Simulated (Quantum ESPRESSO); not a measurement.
# InSe (P-6m2) in Quantum ESPRESSO: equation of state

How stiff is InSe in PBEsol, and what volume does it want? The cell is scaled to several volumes.

Program: Quantum ESPRESSO 7.5. These are calculated values, not measurements. Logs are shortened: lines on timing, memory, paths and dates and some standing lists are left out, and cuts for length are marked.

### 1 The crystal as given

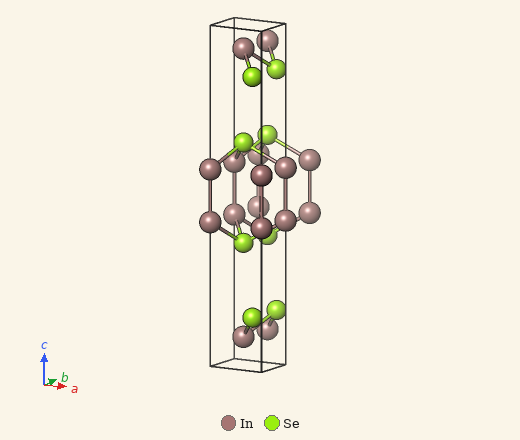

The structure, seen slightly off an axis (indium brown, selenium green).

Measurements of this composition are mostly on another form, of space group No. 160.

### 2 Single point, PBEsol, 30.09 Å³/atom

File pw.in:

```
&CONTROL
  calculation = 'scf'
  prefix = 'pwscf'
  outdir = './tmp'
  pseudo_dir = './pseudo'
  tprnfor = .true.
  tstress = .true.
  disk_io = 'nowf'
/
&SYSTEM
  ibrav = 0
  nat = 8
  ntyp = 2
  ecutwfc = 56
  ecutrho = 448
  nbnd = 50
  occupations = 'smearing'
  smearing = 'fd'
  degauss = 0.00367493
/
&ELECTRONS
  conv_thr = 1.6d-09
  electron_maxstep = 120
  mixing_beta = 0.5
/
ATOMIC_SPECIES
In   114.8180 in_pbesol_v1.4.uspp.F.UPF
Se    78.9710 se_pbesol_v1.uspp.F.UPF
CELL_PARAMETERS angstrom
   3.9647075745    0.0000000000    0.0000000000
  -1.9823537873    3.4335374781    0.0000000000
   0.0000000000    0.0000000000   17.6835520195
ATOMIC_POSITIONS crystal
In     0.3333333333    0.6666666667    0.0773904900
In     0.3333333333    0.6666666667    0.9226095100
In     0.0000000000    0.0000000000    0.4226063200
In     0.0000000000    0.0000000000    0.5773936800
Se     0.3333333333    0.6666666667    0.3529842800
Se     0.3333333333    0.6666666667    0.6470157200
Se     0.6666666667    0.3333333333    0.1469999300
Se     0.6666666667    0.3333333333    0.8530000700
K_POINTS automatic
8 8 2 0 0 0
```

Potentials or basis: GBRV 1.5 PBEsol.

Launch:

```bash
$ OMP_NUM_THREADS=1 mpirun -n 2 pw.x -nk 2 -in pw.in > pw.out
```

pw.out:

```text
This program is part of the open-source Quantum ESPRESSO suite
     for quantum simulation of materials; please cite
[... 13 lines left out ...]
     --------------------
     sticks:   dense  smooth     PW     G-vecs:    dense   smooth      PW
     Sum        1735     859    253               260211    91965   14245

     Using Slab Decomposition

     bravais-lattice index     =            0
     lattice parameter (alat)  =       7.4922  a.u.
     unit-cell volume          =    1624.4975 (a.u.)^3
     number of atoms/cell      =            8
     number of atomic types    =            2
     number of electrons       =        76.00
     number of Kohn-Sham states=           50
     kinetic-energy cutoff     =      56.0000  Ry
     charge density cutoff     =     448.0000  Ry
     scf convergence threshold =      1.6E-09
     mixing beta               =       0.5000
     number of iterations used =            8  plain     mixing
     Exchange-correlation= SLA  PW   PSX  PSC
                           (   1   4  10   8   0   0   0)

     celldm(1)=   7.492211  celldm(2)=   0.000000  celldm(3)=   0.000000
     celldm(4)=   0.000000  celldm(5)=   0.000000  celldm(6)=   0.000000

     crystal axes: (cart. coord. in units of alat)
               a(1) = (   1.000000   0.000000   0.000000 )
               a(2) = (  -0.500000   0.866025   0.000000 )
               a(3) = (   0.000000   0.000000   4.460241 )

     reciprocal axes: (cart. coord. in units 2 pi/alat)
               b(1) = (  1.000000  0.577350 -0.000000 )
               b(2) = (  0.000000  1.154701  0.000000 )
               b(3) = (  0.000000 -0.000000  0.224203 )

     PseudoPot. # 1 for In read from file:
     in_pbesol_v1.4.uspp.F.UPF
     Pseudo is Ultrasoft + core correction, Zval = 13.0
     Generated by new atomic code, or converted to UPF format
     Using radial grid of  889 points,  6 beta functions with:
                l(1) =   0
                l(2) =   0
                l(3) =   1
                l(4) =   1
                l(5) =   2
                l(6) =   2
     Q(r) pseudized with  6 coefficients,  rinner =    1.400   1.400   1.400
                                                       1.400   1.400

     PseudoPot. # 2 for Se read from file:
     se_pbesol_v1.uspp.F.UPF
     Pseudo is Ultrasoft + core correction, Zval =  6.0
     Generated by new atomic code, or converted to UPF format
     Using radial grid of  877 points,  6 beta functions with:
                l(1) =   0
                l(2) =   0
                l(3) =   1
                l(4) =   1
                l(5) =   2
                l(6) =   2
     Q(r) pseudized with  8 coefficients,  rinner =    1.300   1.300   1.300
                                                       1.300   1.300

     atomic species   valence    mass     pseudopotential
     In               13.00   114.81800     In( 1.00)
     Se                6.00    78.97100     Se( 1.00)

     12 Sym. Ops. (no inversion) found

   Cartesian axes

     site n.     atom                  positions (alat units)
         1        In     tau(   1) = (  -0.0000000   0.5773503   0.3451803  )
         2        In     tau(   2) = (  -0.0000000   0.5773503   4.1150609  )
         3        In     tau(   3) = (   0.0000000   0.0000000   1.8849261  )
         4        In     tau(   4) = (   0.0000000   0.0000000   2.5753151  )
         5        Se     tau(   5) = (  -0.0000000   0.5773503   1.5743950  )
         6        Se     tau(   6) = (  -0.0000000   0.5773503   2.8858462  )
         7        Se     tau(   7) = (   0.5000000   0.2886751   0.6556551  )
         8        Se     tau(   8) = (   0.5000000   0.2886751   3.8045860  )

     number of k points=    20  Fermi-Dirac smearing, width (Ry)=  0.0037
                       cart. coord. in units 2pi/alat
        k(    1) = (   0.0000000   0.0000000   0.0000000), wk =   0.0156250
        k(    2) = (   0.0000000   0.0000000  -0.1121016), wk =   0.0156250
        k(    3) = (   0.0000000   0.1443376   0.0000000), wk =   0.0937500
        k(    4) = (   0.0000000   0.1443376  -0.1121016), wk =   0.0937500
        k(    5) = (   0.0000000   0.2886751   0.0000000), wk =   0.0937500
        k(    6) = (   0.0000000   0.2886751  -0.1121016), wk =   0.0937500
[... 12 lines left out ...]
        k(   19) = (   0.2500000   0.5773503   0.0000000), wk =   0.0937500
        k(   20) = (   0.2500000   0.5773503  -0.1121016), wk =   0.0937500

     Dense  grid:   260211 G-vectors     FFT dimensions: (  54,  54, 225)

     Smooth grid:    91965 G-vectors     FFT dimensions: (  36,  36, 160)

     Initial potential from superposition of free atoms

     starting charge      69.9997, renormalised to      76.0000
     Starting wfcs are   52 randomized atomic wfcs

     Self-consistent Calculation

     iteration #  1     ecut=    56.00 Ry     beta= 0.50
     Davidson diagonalization with overlap
     ethr =  1.00E-02,  avg # of iterations =  4.7

     total energy              =    -703.68440685 Ry
     estimated scf accuracy    <       8.19224600 Ry

     iteration #  2     ecut=    56.00 Ry     beta= 0.50
     Davidson diagonalization with overlap
     ethr =  1.00E-02,  avg # of iterations =  2.0
[... 11 lines left out ...]
     iteration #  4     ecut=    56.00 Ry     beta= 0.50
     Davidson diagonalization with overlap
     ethr =  2.63E-04,  avg # of iterations =  2.4

     total energy              =    -706.24138470 Ry
     estimated scf accuracy    <       0.01170660 Ry

     iteration #  5     ecut=    56.00 Ry     beta= 0.50
     Davidson diagonalization with overlap
     c_bands:  1 eigenvalues not converged
     ethr =  1.54E-05,  avg # of iterations =  5.3

     total energy              =    -706.24269875 Ry
     estimated scf accuracy    <       0.00058222 Ry

     iteration #  6     ecut=    56.00 Ry     beta= 0.50
     Davidson diagonalization with overlap
     ethr =  7.66E-07,  avg # of iterations =  4.8

     total energy              =    -706.24284963 Ry
     estimated scf accuracy    <       0.00001888 Ry
[... 26 lines left out ...]
     total energy              =    -706.24287478 Ry
     estimated scf accuracy    <          9.3E-09 Ry

     iteration # 11     ecut=    56.00 Ry     beta= 0.50
     Davidson diagonalization with overlap
     ethr =  1.23E-11,  avg # of iterations =  2.8

     End of self-consistent calculation

          k = 0.0000 0.0000 0.0000 ( 11485 PWs)   bands (ev):

    -9.0052  -9.0028  -8.7805  -8.7805  -8.7782  -8.7782  -8.6808  -8.6808
    -8.6785  -8.6785  -8.6650  -8.6650  -8.6627  -8.6627  -8.5162  -8.5085
    -8.4615  -8.4615  -8.4591  -8.4591  -7.8241  -7.7387  -7.6004  -7.5142
    -0.5316  -0.3481   1.7280   2.2927   4.4842   4.4842   4.5272   4.5364
     4.5364   4.5735   4.5735   4.6284   4.6284   5.6116   6.3957   7.2134
     7.8759   7.8945  10.1241  10.1241  10.1592  10.1592  11.3946  11.3947
    11.4504  11.4504
[... 63 lines left out ...]
    -9.1423  -9.1401  -9.0295  -9.0273  -8.9241  -8.9217  -8.7757  -8.7734
    -8.6958  -8.6934  -8.6073  -8.6050  -8.5984  -8.5961  -8.5348  -8.5324
    -8.4682  -8.4658  -8.2958  -8.2932  -6.6704  -6.6680  -6.5368  -6.5343
    -0.5354  -0.5332   0.3730   0.3737   2.1508   2.1585   3.3164   3.3369
     3.4803   3.4818   3.7014   3.7029   4.5274   4.5458   7.3464   7.3975
     7.7607   7.8637   9.4221   9.5100   9.8822   9.9233  10.5387  10.5420
    12.1505  12.2587

          k = 0.0000-0.5774 0.0000 ( 11540 PWs)   bands (ev):

    -9.1755  -9.1718  -9.0654  -9.0614  -8.9221  -8.9196  -8.7768  -8.7745
    -8.7008  -8.6985  -8.5951  -8.5928  -8.5848  -8.5824  -8.5393  -8.5368
    -8.4687  -8.4663  -8.2805  -8.2779  -6.4548  -6.4237  -6.3496  -6.3179
    -0.8125  -0.7884  -0.0746  -0.0287   2.3176   2.4504   3.3048   3.3049
     3.3945   3.5131   3.5331   3.6139   4.0233   4.1649   7.2248   7.4052
     7.4855   7.6511   9.1703   9.4682   9.5683   9.7133  10.4010  10.6177
    12.0249  12.6029

          k = 0.0000-0.5774-0.1121 ( 11476 PWs)   bands (ev):

    -9.1748  -9.1725  -9.0645  -9.0623  -8.9220  -8.9196  -8.7767  -8.7744
    -8.7008  -8.6985  -8.5951  -8.5928  -8.5848  -8.5824  -8.5392  -8.5368
    -8.4686  -8.4662  -8.2805  -8.2779  -6.4428  -6.4402  -6.3328  -6.3302
    -0.8014  -0.7999  -0.0518  -0.0517   2.3760   2.3925   3.3389   3.3404
     3.3674   3.4258   3.5727   3.5742   4.0962   4.1471   7.1895   7.2587
     7.5936   7.7398   9.1997   9.3038   9.6852   9.7042  10.4996  10.5029
    12.3480  12.4032

          k = 0.1250 0.2165 0.0000 ( 11449 PWs)   bands (ev):
[... 91 lines left out ...]
    -9.1738  -9.1716  -9.0731  -9.0709  -8.9208  -8.9183  -8.8003  -8.7980
    -8.6732  -8.6709  -8.6134  -8.6110  -8.6078  -8.6055  -8.5138  -8.5114
    -8.4886  -8.4862  -8.2776  -8.2750  -6.2832  -6.2806  -6.1903  -6.1876
    -0.6482  -0.6471   0.1234   0.1241   1.7979   1.8059   2.1773   2.1910
     3.0694   3.0704   3.6362   3.6609   4.0446   4.0829   7.7007   7.7185
     8.4111   8.4162   9.2608   9.3142  10.2334  10.3578  11.2494  11.2811
    11.8785  11.9183

     the Fermi energy is     6.0300 ev

!    total energy              =    -706.24287478 Ry
     estimated scf accuracy    <          8.0E-10 Ry
     smearing contrib. (-TS)   =      -0.00000071 Ry
     internal energy E=F+TS    =    -706.24287408 Ry

     The total energy is F=E-TS. E is the sum of the following terms:
     one-electron contribution =    -328.33971353 Ry
     hartree contribution      =     211.98334720 Ry
     xc contribution           =    -267.34996401 Ry
     ewald contribution        =    -322.53654373 Ry

     convergence has been achieved in  11 iterations

     Forces acting on atoms (cartesian axes, Ry/au):

     atom    1 type  1   force =     0.00000000    0.00000000   -0.01076805
     atom    2 type  1   force =     0.00000000    0.00000000    0.01076805
     atom    3 type  1   force =     0.00000000   -0.00000000    0.01072154
     atom    4 type  1   force =     0.00000000   -0.00000000   -0.01072154
     atom    5 type  2   force =    -0.00000000   -0.00000000   -0.02032999
     atom    6 type  2   force =     0.00000000    0.00000000    0.02032999
     atom    7 type  2   force =     0.00000000   -0.00000000    0.02035132
     atom    8 type  2   force =     0.00000000   -0.00000000   -0.02035132

     Total force =     0.046008     Total SCF correction =     0.000116

     Computing stress (Cartesian axis) and pressure

          total   stress  (Ry/bohr**3)                   (kbar)     P=       21.06
   0.00014270   0.00000000   0.00000000           20.99        0.00        0.00
   0.00000000   0.00014270   0.00000000            0.00       20.99        0.00
   0.00000000   0.00000000   0.00014415            0.00        0.00       21.20

=------------------------------------------------------------------------------=
   JOB DONE.
=------------------------------------------------------------------------------=
```

Run time: 3 min. Hardware: 2 MPI ranks of Arm Neoverse V2, shared host; peak memory 1.3 GiB.

Results:

- Free energy: -9608.9238 eV
- Pressure: 2.1 GPa
- Largest force: 0.523 eV/Å
- Band gap on the k mesh: 0.78 eV, direct

Caveat: spin-orbit coupling is left out, which moves the levels of the heavy elements; this functional lacks dispersion, which binds the layers, so the pressure and a relaxed spacing across them are unreliable.

### 3 Single point, PBEsol, 30.73 Å³/atom

pw.in: that of step 2 with these lines changed.

```diff
@@ -29,5 +29,5 @@
 CELL_PARAMETERS angstrom
-   3.9647075745    0.0000000000    0.0000000000
-  -1.9823537873    3.4335374781    0.0000000000
-   0.0000000000    0.0000000000   17.6835520195
+   3.9926289703    0.0000000000    0.0000000000
+  -1.9963144852    3.4577181162    0.0000000000
+   0.0000000000    0.0000000000   17.8080881791
 ATOMIC_POSITIONS crystal
```

Potentials or basis: GBRV 1.5 PBEsol.

Launch:

```bash
$ OMP_NUM_THREADS=1 mpirun -n 2 pw.x -nk 2 -in pw.in > pw.out
```

Run time: 3.1 min. Hardware: 2 MPI ranks of Arm Neoverse V2, shared host; peak memory 1.3 GiB.

The run converged. Its results:

```yaml
Free_energy: -9608.9761 eV
Pressure: 1.0 GPa
Largest_force: 0.339 eV/Å
Band_gap_on_the_k_mesh: 0.73 eV, direct
```

Caveat: spin-orbit coupling is left out, which moves the levels of the heavy elements; this functional lacks dispersion, which binds the layers, so the pressure and a relaxed spacing across them are unreliable.

[end of part 1 of 2]
